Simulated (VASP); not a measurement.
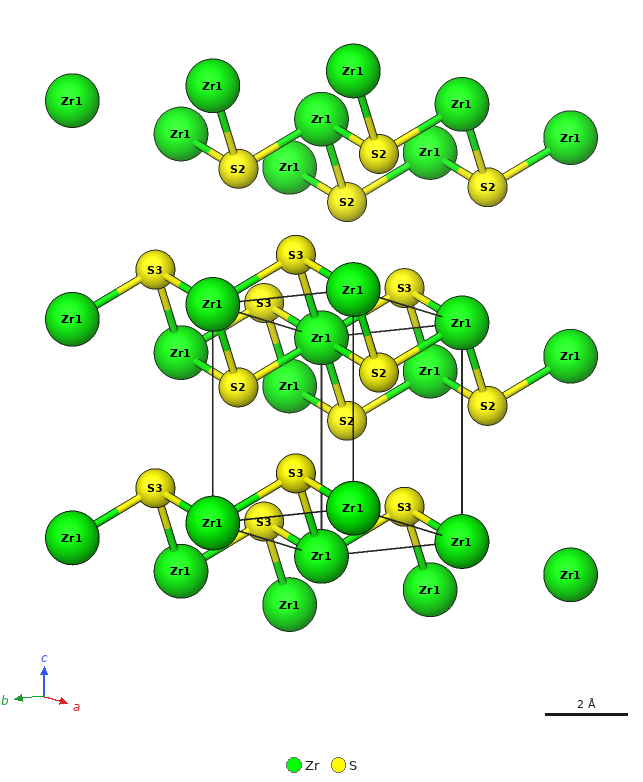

**Figure 1.** The input geometry (ball-and-stick view of the cell of the calculation, repeated 2 × 2 × 2, seen at an oblique angle; atoms are numbered from 1 in the order of the input).

## Electronic-structure run, with input and output: ZrS$_{2}$ (part 1 of 2)

- system: ZrS$_{2}$ (3 atoms in the cell)
- method: Kohn-Sham DFT of a periodic cell, PBE with D3(BJ), VASP PAW PBE potentials, recommended, no spin polarisation (VASP 6.6.1)

The structure derives from a Materials Project entry.

## INCAR
```
SYSTEM = ZrS2
PREC = Accurate
ENCUT = 520
EDIFF = 1E-6
ISMEAR = 0
SIGMA = 0.03
LREAL = .FALSE.
LASPH = .TRUE.
NELM = 80
ALGO = Normal
ISIF = 2
LWAVE = .FALSE.
LCHARG = .FALSE.
LMAXMIX = 4
GGA = PE
IVDW = 12
NBANDS = 19
ICORELEVEL = 1
```

## KPOINTS
```
Automatic mesh
0
G
  9 9 5
  0 0 0
```

## KPOINTS_OPT
```
explicit points
141
Reciprocal
 0.0000000000  0.0000000000  0.0000000000 1
 0.0357142857  0.0000000000  0.0000000000 1
 0.0714285714  0.0000000000  0.0000000000 1
 0.1071428571  0.0000000000  0.0000000000 1
 0.1428571429  0.0000000000  0.0000000000 1
 0.1785714286  0.0000000000  0.0000000000 1
 0.2142857143  0.0000000000  0.0000000000 1
 0.2500000000  0.0000000000  0.0000000000 1
 0.2857142857  0.0000000000  0.0000000000 1
 0.3214285714  0.0000000000  0.0000000000 1
 0.3571428571  0.0000000000  0.0000000000 1
 0.3928571429  0.0000000000  0.0000000000 1
 0.4285714286  0.0000000000  0.0000000000 1
 0.4642857143  0.0000000000  0.0000000000 1
 0.5000000000  0.0000000000  0.0000000000 1
 0.5000000000  0.0000000000  0.0000000000 1
 0.4880952381  0.0238095238  0.0000000000 1
 0.4761904762  0.0476190476  0.0000000000 1
 0.4642857143  0.0714285714  0.0000000000 1
 0.4523809524  0.0952380952  0.0000000000 1
 0.4404761905  0.1190476190  0.0000000000 1
 0.4285714286  0.1428571428  0.0000000000 1
 0.4166666666  0.1666666666  0.0000000000 1
 0.4047619047  0.1904761905  0.0000000000 1
 0.3928571428  0.2142857143  0.0000000000 1
 0.3809523809  0.2380952381  0.0000000000 1
 0.3690476190  0.2619047619  0.0000000000 1
 0.3571428571  0.2857142857  0.0000000000 1
 0.3452380952  0.3095238095  0.0000000000 1
 0.3333333333  0.3333333333  0.0000000000 1
 0.3333333333  0.3333333333  0.0000000000 1
 0.3095238095  0.3095238095  0.0000000000 1
 0.2857142857  0.2857142857  0.0000000000 1
 0.2619047619  0.2619047619  0.0000000000 1
 0.2380952381  0.2380952381  0.0000000000 1
 0.2142857143  0.2142857143  0.0000000000 1
 0.1904761905  0.1904761905  0.0000000000 1
 0.1666666666  0.1666666666  0.0000000000 1
 0.1428571428  0.1428571428  0.0000000000 1
 0.1190476190  0.1190476190  0.0000000000 1
 0.0952380952  0.0952380952  0.0000000000 1
 0.0714285714  0.0714285714  0.0000000000 1
 0.0476190476  0.0476190476  0.0000000000 1
 0.0238095238  0.0238095238  0.0000000000 1
 0.0000000000  0.0000000000  0.0000000000 1
 0.0000000000  0.0000000000  0.0000000000 1
 0.0000000000  0.0000000000  0.0357142857 1
 0.0000000000  0.0000000000  0.0714285714 1
 0.0000000000  0.0000000000  0.1071428571 1
 0.0000000000  0.0000000000  0.1428571429 1
 0.0000000000  0.0000000000  0.1785714286 1
 0.0000000000  0.0000000000  0.2142857143 1
 0.0000000000  0.0000000000  0.2500000000 1
 0.0000000000  0.0000000000  0.2857142857 1
 0.0000000000  0.0000000000  0.3214285714 1
 0.0000000000  0.0000000000  0.3571428571 1
 0.0000000000  0.0000000000  0.3928571429 1
 0.0000000000  0.0000000000  0.4285714286 1
 0.0000000000  0.0000000000  0.4642857143 1
 0.0000000000  0.0000000000  0.5000000000 1
 0.0000000000  0.0000000000  0.5000000000 1
 0.0357142857  0.0000000000  0.5000000000 1
 0.0714285714  0.0000000000  0.5000000000 1
 0.1071428571  0.0000000000  0.5000000000 1
 0.1428571429  0.0000000000  0.5000000000 1
 0.1785714286  0.0000000000  0.5000000000 1
 0.2142857143  0.0000000000  0.5000000000 1
 0.2500000000  0.0000000000  0.5000000000 1
 0.2857142857  0.0000000000  0.5000000000 1
 0.3214285714  0.0000000000  0.5000000000 1
 0.3571428571  0.0000000000  0.5000000000 1
 0.3928571429  0.0000000000  0.5000000000 1
 0.4285714286  0.0000000000  0.5000000000 1
 0.4642857143  0.0000000000  0.5000000000 1
 0.5000000000  0.0000000000  0.5000000000 1
 0.5000000000  0.0000000000  0.5000000000 1
 0.4880952381  0.0238095238  0.5000000000 1
 0.4761904762  0.0476190476  0.5000000000 1
 0.4642857143  0.0714285714  0.5000000000 1
 0.4523809524  0.0952380952  0.5000000000 1
 0.4404761905  0.1190476190  0.5000000000 1
 0.4285714286  0.1428571428  0.5000000000 1
 0.4166666666  0.1666666666  0.5000000000 1
 0.4047619047  0.1904761905  0.5000000000 1
 0.3928571428  0.2142857143  0.5000000000 1
 0.3809523809  0.2380952381  0.5000000000 1
 0.3690476190  0.2619047619  0.5000000000 1
 0.3571428571  0.2857142857  0.5000000000 1
 0.3452380952  0.3095238095  0.5000000000 1
 0.3333333333  0.3333333333  0.5000000000 1
 0.3333333333  0.3333333333  0.5000000000 1
 0.3095238095  0.3095238095  0.5000000000 1
 0.2857142857  0.2857142857  0.5000000000 1
 0.2619047619  0.2619047619  0.5000000000 1
 0.2380952381  0.2380952381  0.5000000000 1
 0.2142857143  0.2142857143  0.5000000000 1
 0.1904761905  0.1904761905  0.5000000000 1
 0.1666666666  0.1666666666  0.5000000000 1
 0.1428571428  0.1428571428  0.5000000000 1
 0.1190476190  0.1190476190  0.5000000000 1
 0.0952380952  0.0952380952  0.5000000000 1
 0.0714285714  0.0714285714  0.5000000000 1
 0.0476190476  0.0476190476  0.5000000000 1
 0.0238095238  0.0238095238  0.5000000000 1
 0.0000000000  0.0000000000  0.5000000000 1
 0.5000000000  0.0000000000  0.5000000000 1
 0.5000000000  0.0000000000  0.4642857143 1
 0.5000000000  0.0000000000  0.4285714286 1
 0.5000000000  0.0000000000  0.3928571429 1
 0.5000000000  0.0000000000  0.3571428571 1
 0.5000000000  0.0000000000  0.3214285714 1
 0.5000000000  0.0000000000  0.2857142857 1
 0.5000000000  0.0000000000  0.2500000000 1
 0.5000000000  0.0000000000  0.2142857143 1
 0.5000000000  0.0000000000  0.1785714286 1
 0.5000000000  0.0000000000  0.1428571429 1
 0.5000000000  0.0000000000  0.1071428571 1
 0.5000000000  0.0000000000  0.0714285714 1
 0.5000000000  0.0000000000  0.0357142857 1
 0.5000000000  0.0000000000  0.0000000000 1
 0.3333333333  0.3333333333  0.0000000000 1
 0.3333333333  0.3333333333  0.0357142857 1
 0.3333333333  0.3333333333  0.0714285714 1
 0.3333333333  0.3333333333  0.1071428571 1
 0.3333333333  0.3333333333  0.1428571429 1
 0.3333333333  0.3333333333  0.1785714286 1
 0.3333333333  0.3333333333  0.2142857143 1
 0.3333333333  0.3333333333  0.2500000000 1
 0.3333333333  0.3333333333  0.2857142857 1
 0.3333333333  0.3333333333  0.3214285714 1
 0.3333333333  0.3333333333  0.3571428571 1
 0.3333333333  0.3333333333  0.3928571429 1
 0.3333333333  0.3333333333  0.4285714286 1
 0.3333333333  0.3333333333  0.4642857143 1
 0.3333333333  0.3333333333  0.5000000000 1
 0.0000000000  0.0000000000  0.0000000000 1
 0.0000000000  0.0000000000  0.5000000000 1
 0.3333333333  0.3333333333  0.5000000000 1
 0.3333333333  0.3333333333  0.0000000000 1
 0.5000000000  0.0000000000  0.5000000000 1
 0.5000000000  0.0000000000  0.0000000000 1
```

## POSCAR
```
ZrS2                                    
1.0
    3.6341384500     -0.0000000001     -0.0000000000
   -1.8170692202      3.1472562155     -0.0000000000
   -0.0000000000      0.0000000000      5.7239644351
  Zr              S             
     1     2
Direct
     0.0000000000000000    1.0000000000000000    1.0000000000000000
     0.6666666699999979    0.3333333300000021    0.7447833640796309
     0.3333333300000021    0.6666666699999979    0.2552166359203691
```

Launch command:
```bash
cat potpaw_PBE.64/Zr_sv/POTCAR potpaw_PBE.64/S/POTCAR > POTCAR
mpirun -np 1 vasp_std > vasp.out
```

## OSZICAR
```
N       E                     dE             d eps       ncg     rms          rms(c)
DAV:   1     0.165452310583E+03    0.16545E+03   -0.12034E+04  1900   0.117E+03
DAV:   2    -0.137465685682E+02   -0.17920E+03   -0.17474E+03  2432   0.278E+02
DAV:   3    -0.231809382814E+02   -0.94344E+01   -0.93852E+01  3100   0.578E+01
DAV:   4    -0.234017318145E+02   -0.22079E+00   -0.22038E+00  2626   0.777E+00
DAV:   5    -0.234067171976E+02   -0.49854E-02   -0.49839E-02  2738   0.109E+00    0.171E+01
DAV:   6    -0.214222399617E+02    0.19845E+01   -0.60902E+00  2097   0.138E+01    0.805E+00
DAV:   7    -0.213605756021E+02    0.61664E-01   -0.54243E-01  2549   0.403E+00    0.399E+00
DAV:   8    -0.213672554131E+02   -0.66798E-02   -0.88758E-02  2347   0.177E+00    0.799E-01
DAV:   9    -0.213667487877E+02    0.50663E-03   -0.11451E-02  2187   0.680E-01    0.516E-01
DAV:  10    -0.213670509540E+02   -0.30217E-03   -0.24273E-03  2193   0.344E-01    0.335E-01
DAV:  11    -0.213669567218E+02    0.94232E-04   -0.34542E-04  2294   0.128E-01    0.545E-02
DAV:  12    -0.213669855991E+02   -0.28877E-04   -0.90265E-05  2166   0.553E-02    0.359E-02
DAV:  13    -0.213669822635E+02    0.33356E-05   -0.73297E-06  2282   0.136E-02    0.118E-02
DAV:  14    -0.213669821729E+02    0.90602E-07   -0.67395E-07  1427   0.403E-03
   1 F= -.22456654E+02 E0= -.22456654E+02  d E =-.682515E-12
       N       E                     dE             ncg
DAV:   1    -0.125778260773E+04   -0.27247E+05     1900
DAV:   2    -0.101219850228E+05   -0.88642E+04     2451
DAV:   3    -0.105844235221E+05   -0.46244E+03     3083
DAV:   4    -0.105948384610E+05   -0.10415E+02     2535
DAV:   5    -0.105951139149E+05   -0.27545E+00     2730
DAV:   6    -0.105951165194E+05   -0.26045E-02     2521
DAV:   7    -0.105951165814E+05   -0.61962E-04     2816
DAV:   8    -0.105951165818E+05   -0.38334E-06     1887
       N       E                     dE             ncg
DAV:   1    -0.109891061838E+04   -0.31617E+05     1900
DAV:   2    -0.100788639692E+05   -0.89800E+04     2402
DAV:   3    -0.105824651257E+05   -0.50360E+03     3152
DAV:   4    -0.105924858936E+05   -0.10021E+02     2553
DAV:   5    -0.105928037593E+05   -0.31787E+00     2738
DAV:   6    -0.105928075995E+05   -0.38402E-02     2572
DAV:   7    -0.105928076740E+05   -0.74506E-04     2801
DAV:   8    -0.105928076746E+05   -0.67250E-06     1996
       N       E                     dE             ncg
DAV:   1     0.505961861654E+04   -0.32588E+05     1558
DAV:   2    -0.195151711724E+04   -0.70111E+04     1965
DAV:   3    -0.232457741132E+04   -0.37306E+03     2556
DAV:   4    -0.233335821181E+04   -0.87808E+01     2102
DAV:   5    -0.233363395839E+04   -0.27575E+00     2292
DAV:   6    -0.233363758221E+04   -0.36238E-02     2118
DAV:   7    -0.233363765286E+04   -0.70649E-04     2339
DAV:   8    -0.233363765383E+04   -0.96947E-06     1561
```

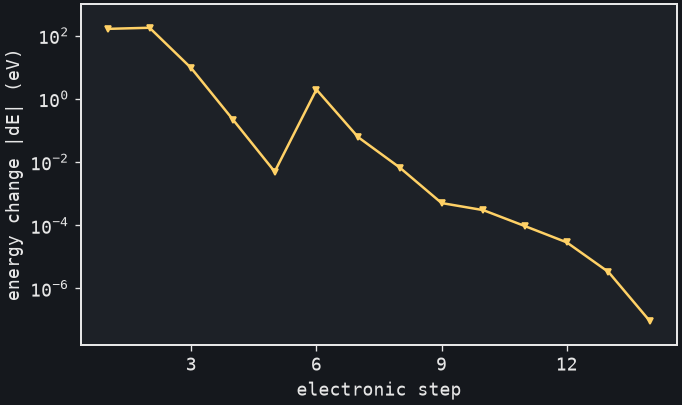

**Figure 2.** Convergence of the self-consistent field: energy change |dE| against the electronic step. It takes 14 electronic steps. The density is held fixed in the first few steps, and dE rises again when its update begins.

## Parts of OUTCAR
```
SYSTEM = ZrS2
   PREC = Accurate
   ENCUT = 520
   EDIFF = 1E-6
   ISMEAR = 0
   LREAL = .FALSE.
   LASPH = .TRUE.
   NELM = 80
   ISIF = 2
   GGA = PE
   IVDW = 12
 IVDW          = 12
 VDW_S6        =  1.00000000  s6, scaling of the dipole-dipole dispersion
 VDW_S8        =  0.78750002  s8, scaling of the dipole-quadrupole dispersion
 VDW_A1        =  0.42890000  a1, scaling of the critical radii
 VDW_A2        =  4.44070005  a2, offset of the critical radii
 VDW_RADIUS    = 50.20216178  two-body interaction cutoff (in Angstroms)
 VDW_CNRADIUS  = 21.16708996  CN, coordination number cutoff (in Angstroms)

 ion  position               nearest neighbor table
   1  0.000  0.000  0.000-   2 2.56   3 2.56   3 2.56   2 2.56   2 2.56   3 2.56
   2  0.667  0.333  0.745-   1 2.56   1 2.56   1 2.56
   3  0.333  0.667  0.255-   1 2.56   1 2.56   1 2.56

  LATTYP: Found a hexagonal cell.
 ALAT       =     3.6341384500
 C/A-ratio  =     1.5750540366

  Lattice vectors:

 A1 = (   3.6341384500,  -0.0000000001,   0.0000000000)
 A2 = (  -1.8170692202,   3.1472562155,   0.0000000000)
 A3 = (   0.0000000000,   0.0000000000,   5.7239644351)

Analysis of symmetry for initial positions (statically):
=====================================================================
 Subroutine PRICEL returns:
 Original cell was already a primitive cell.

 Routine SETGRP: Setting up the symmetry group for a
 hexagonal supercell.

 Subroutine GETGRP returns: Found 12 space group operations
 (whereof 12 operations were pure point group operations)
 out of a pool of 24 trial point group operations.

The static configuration has the point symmetry D_3d.

Analysis of symmetry for dynamics (positions and initial velocities):
=====================================================================
 Subroutine PRICEL returns:
 Original cell was already a primitive cell.

 Routine SETGRP: Setting up the symmetry group for a
 hexagonal supercell.

 Subroutine GETGRP returns: Found 12 space group operations
 (whereof 12 operations were pure point group operations)
 out of a pool of 24 trial point group operations.

The dynamic configuration has the point symmetry D_3d.

 Subroutine INISYM returns: Found 12 space group operations
 (whereof 12 operations are pure point group operations),
 and found     1 'primitive' translations

----------------------------------------------------------------------------------------

                                     Primitive cell

  volume of cell :      65.4682

  direct lattice vectors                    reciprocal lattice vectors
     3.634138450 -0.000000000  0.000000000     0.275168383  0.158868540  0.000000000
    -1.817069220  3.147256216  0.000000000     0.000000000  0.317737080  0.000000000
     0.000000000  0.000000000  5.723964435     0.000000000  0.000000000  0.174704090

  length of vectors
     3.634138450  3.634138445  5.723964435     0.317737080  0.317737080  0.174704090

  position of ions in fractional coordinates (direct lattice)
     0.000000000  0.000000000  0.000000000
     0.666666670  0.333333330  0.744783364
     0.333333330  0.666666670  0.255216636

  ion indices of the primitive-cell ions
   primitive index   ion index
                 1           1
                 2           2
                 3           3

----------------------------------------------------------------------------------------

 KPOINTS: Automatic mesh

Automatic generation of k-mesh.
 Grid dimensions read from file:
 generate k-points for:    9    9    5
```

The PBE+D3(BJ) band structure behind this (3 atoms in its input) took 56 s on one MPI rank of Intel Xeon 6975P-C (Granite Rapids). The host was shared with other jobs, which can slow a run.
